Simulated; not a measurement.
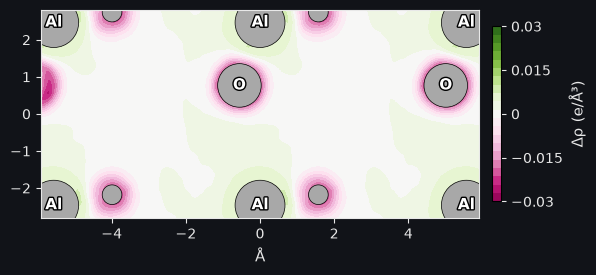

Al2O3. Difference of the valence pseudo-densities of two functionals at the same geometry, on the (100) plane of the calculation cell: LDA less PBE.

Both computed with an electronic-structure code (plane waves, PAW), on the same k-point mesh. Grey discs cover the atomic cores.

> Where does the change of functional move the electrons?

Against PBE, LDA gives less density around O (−0.010 e/Å³ on average at 0.7 Å from the nucleus).

Time and hardware: of two timed runs behind this, the shorter took 17 s of wall time and the longer 19 s, on 2 threads of Intel Xeon at 2.7 GHz. Shared hosts; development build.
